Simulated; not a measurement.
# Calculations on SiMo3 and related structures

**1. Relaxation**

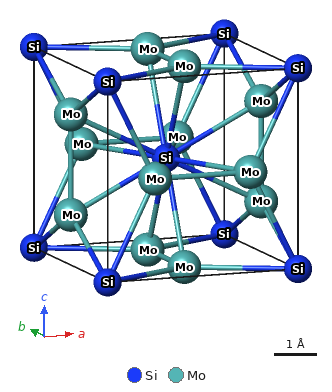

Crystalline SiMo$_{3}$ (set up in Pm-3n), before the relaxation. Style: ball-and-stick. Shown: the cell of the calculation, slightly off an axis.

Theory: DFT PBEsol, scalar-relativistic, plane waves, PAW.

Input file:
```yaml
crystal:
  lattice:
    - [4.889, 0.0, 0.0]
    - [0.0, 4.889, 0.0]
    - [0.0, 0.0, 4.889]
  atoms:
    - { symbol: Si, position: [0.0, 0.0, 0.0] }
    - { symbol: Si, position: [0.5, 0.5, 0.5] }
    - { symbol: Mo, position: [0.25, 0.0, 0.5] }
    - { symbol: Mo, position: [0.5, 0.75, 0.0] }
    - { symbol: Mo, position: [0.75, 0.0, 0.5] }
    - { symbol: Mo, position: [0.5, 0.25, 0.0] }
    - { symbol: Mo, position: [0.0, 0.5, 0.75] }
    - { symbol: Mo, position: [0.0, 0.5, 0.25] }
basis:
  ecutwfc: 420
kpoints:
  mp_grid: { grid: [8, 8, 8] }
hamiltonian:
  xc: pbesol
scf:
  occupations: { method: gaussian, width: 0.1 }
output:
  forces: true
  stress: true
  eigenvalues: true
relax:
  adjacent_minimum: "off"
  f_tol: 0.005
  max_steps: 80
  cell: { stress_tol: 0.05 }
```

Run as
```bash
dft run input.yaml --threads 4 --pin off --max-ram 10240MiB --backend cpu --events-out ev --progress --plain --runs-dir out
```

Where does the relaxation end?

Over 2 accepted moves (4 points after the start) the energy falls by 26.9 meV per cell of the calculation. All forces vanish by symmetry, so only the cell relaxes. The pressure goes from −4.36 to 0.00 GPa. The line search rejected the trial step at point 1 of the run, counted from 0. The SCF was repeated once at an unchanged geometry on a basis and grid sized afresh for the cell, which shifted the energy by 0.4 meV per cell of the calculation at most. No atom moves by more than 0.005 Å relative to the cell. The volume changes by −1.7 %, with a = b = c 4.889 → 4.862 Å (−0.6 %). Near-neighbour distances that change, for instance: Mo3–Mo4 2.994 → 2.977 Å, Si1–Mo3 2.733 → 2.718 Å, Mo3–Mo5 2.444 → 2.431 Å. The space group stays Pm-3n (No. 223). Cost: 21 s on 4 threads of Arm Neoverse V1 (shared host), peak memory 0.57 GiB.

**2. Relaxation**

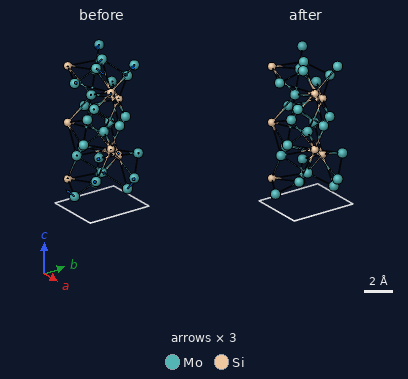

The structure of a slab of composition Si7Mo24 (cut from the Pm-3n phase) before (left) and after (right) a relaxation, at one scale. The blue arrows give the displacements, 3 times their true length.

Style: ball-and-stick. Shown: the cell of the calculation, outlined in the plane, without the vacuum (origin shifted), slightly off an axis.

Case: (1 1 1) slab, atoms relaxed. The slab is the (1 1 1) face of SiMo3.

Computed with an electronic-structure code, DFT PBEsol, scalar-relativistic, plane waves, PAW. Settings: plane-wave cutoff 420 eV; k-point mesh 6 × 6 × 1; occupations gaussian; smearing width 0.1 eV; no spin polarisation; dipole correction; atoms relaxed in a fixed cell; force threshold 0.02 eV/Å; at most 60 steps.

### Describe what moved and what it gained.

The largest moves, 0.28 Å, are those of Mo atoms. Largest moves by element: Mo 0.28 Å, Si 0.10 Å. The lattice vectors keep their values. Among the contacts that change: Mo–Mo 2.977 → 2.677 Å, Mo–Mo 2.977 → 2.844 Å, Mo–Si 2.718 → 2.592 Å, Mo–Mo 2.977 → 3.100 Å. Among the angles between lasting bonds that change: Mo–Mo–Mo 180.0° → 173.3°, Si–Mo–Si 101.5° → 108.2°, Si–Mo–Si 126.9° → 121.7°. After 5 geometry steps the energy has fallen by 2.069 eV per cell of the calculation. Largest force component: 1.6 eV/Å at the start, 0.012 eV/Å at the end.

**3. A change**

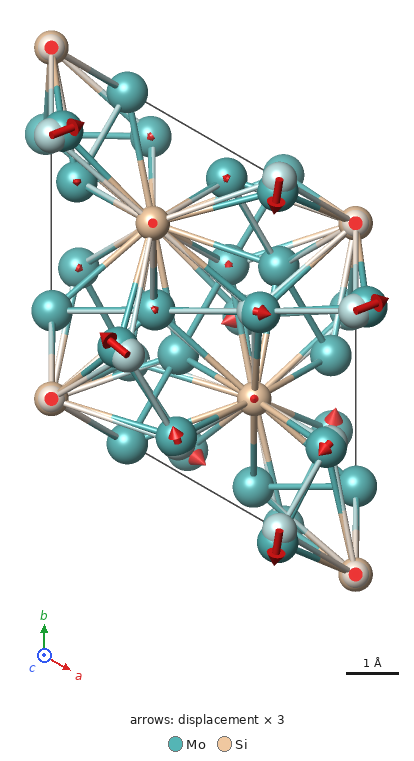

A (1 1 1) slab of SiMo3 as cut from the relaxed bulk, drawn pale, and a changed version of it, drawn solid. The red arrows show how the atoms are displaced, magnified 3 times. A ball-and-stick model of the cell of the calculation, outlined in the plane, without the vacuum, seen along the c axis.

Method: DFT PBEsol, scalar-relativistic, plane waves, PAW. (plane-wave cutoff 420 eV; occupations gaussian; smearing width 0.1 eV; no spin polarisation) The k-mesh is chosen for each cell (6×6×12, 6×6×1).

### What was done to the structure, and with what result?

The atoms of the slab are relaxed at the bulk's in-plane cell. The slab isn't stoichiometric; relaxing it gains 0.406 J/m². The top spacing, between the Mo3 and Si planes, goes from 0.70 to 0.59 Å (−16.0 %), the bottom one (Mo3 to Si) from 0.70 to 0.59 Å (−16.0 %). The work function of the top face goes from 4.01 to 4.04 eV. The cell doesn't change. The largest moves relative to the structure's centre, 0.28 Å, are those of Mo atoms. By element the largest moves are Mo 0.28 Å, Si 0.10 Å. Near-neighbour distances before and after: Mo–Si 2.718 → 2.592 to 2.794 Å, Mo–Mo 2.431 → 2.408 to 2.525 Å.
